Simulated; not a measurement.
# ZrO$_{2}$: what the fields show

```
CELL_PARAMETERS angstrom
3.33354 0.00000 0.00000
0.00000 3.58445 0.00000
0.00000 0.00000 5.17877
ATOMIC_POSITIONS crystal
Zr 0.00000 0.00000 0.75000
Zr 0.50000 0.50000 0.25000
O 0.00000 0.50000 0.95123
O 0.00000 0.50000 0.45123
O 0.50000 0.00000 0.04877
O 0.50000 0.00000 0.54877
```

Space group Pmmn; a point of a scan over the structure, not its minimum; changed on purpose from its base cell (mode 4 frozen in at +0.000 Å, normal strain along x -0.0700); not relaxed (largest force 1.6 eV/Å); computed pressure about 23 GPa in this cell; PAW files of the earlier set (soft_1).

All numbers below come from DFT PBEsol, scalar-relativistic, plane waves, PAW.

The density is the valence pseudo-density of a PAW calculation; it isn't the true density close to the nuclei.

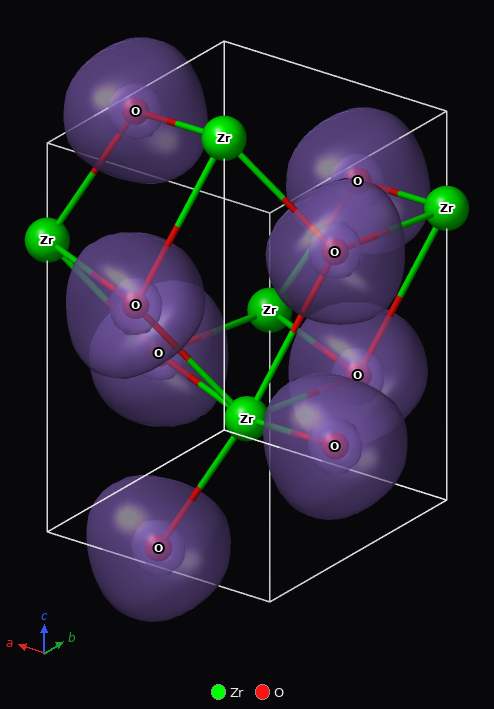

Figure 1. Isosurface of the ELF at 0.65 (purple), seen at an oblique angle. Core shells and regions of very low density are left out. Sticks mark near contacts.

**Describe the localisation domains.**

The ELF exceeds this value in four regions wrapped around O (the valence shell of each), counted in one cell of 6 atoms. Any copies at cell faces, edges or corners count once. Profiles from the grid: Zr–O (1.97 Å): the ELF peaks at about 0.80 in the valence shell of O, 0.6 Å from its nucleus, and drops to about 0.25 between the two atoms; no shared electron pair shows on this line. Zr–O (2.07 Å): the ELF peaks at about 0.85 in the valence shell of O, 0.6 Å from its nucleus, and drops to about 0.25 between the two atoms (no shared electron pair shows on this line).

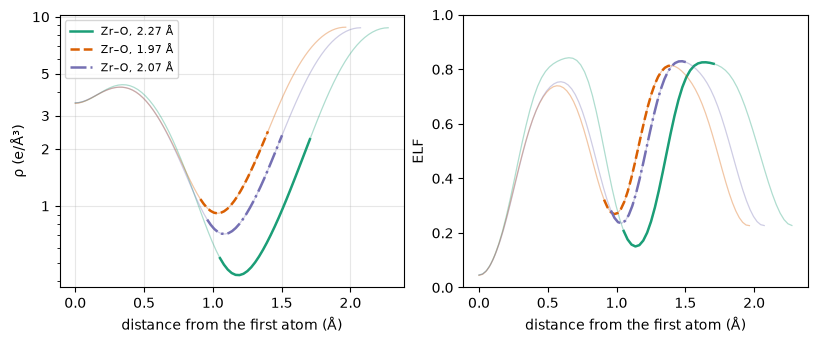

Figure 2. Valence charge density (pseudo) and ELF along straight lines between neighbouring atoms. Thin, pale parts lie inside the atomic spheres.

**What can be read from the curves?**

Zr–O (2.27 Å): ρ at the midpoint is about 0.44 e/Å³; the ELF peaks at about 0.85 in the valence shell of O, 0.6 Å from its nucleus, and drops to about 0.15 between the two atoms: no localised pair shows between them.
Zr–O (1.97 Å): the density is about 0.94 e/Å³ at the midpoint; the ELF peaks at about 0.80 in the valence shell of O, 0.6 Å from its nucleus, and drops to about 0.25 between the two atoms; no localised pair shows between them.
Zr–O (2.07 Å): ρ at the midpoint is about 0.73 e/Å³; the ELF peaks at about 0.85 in the valence shell of O, 0.6 Å from its nucleus, and drops to about 0.25 between the two atoms; no localised pair shows between them.

**Metal or insulator at this level of theory?**

It is gapped, with a Kohn–Sham gap of 4.3 eV at the computed k-points, an upper bound to the gap of this method.

Cost: the PBEsol single point behind this (6 atoms in its input) needed 6.8 s of wall time on 2 threads of Arm Neoverse V1, with a peak memory of 0.41 GiB. Command: `dft run input.yaml --threads 2 --pin off --max-ram 4096MiB --backend cpu --events-out ev --progress --plain --runs-dir out`. The host was shared, so the time is rough. The program was a development build.
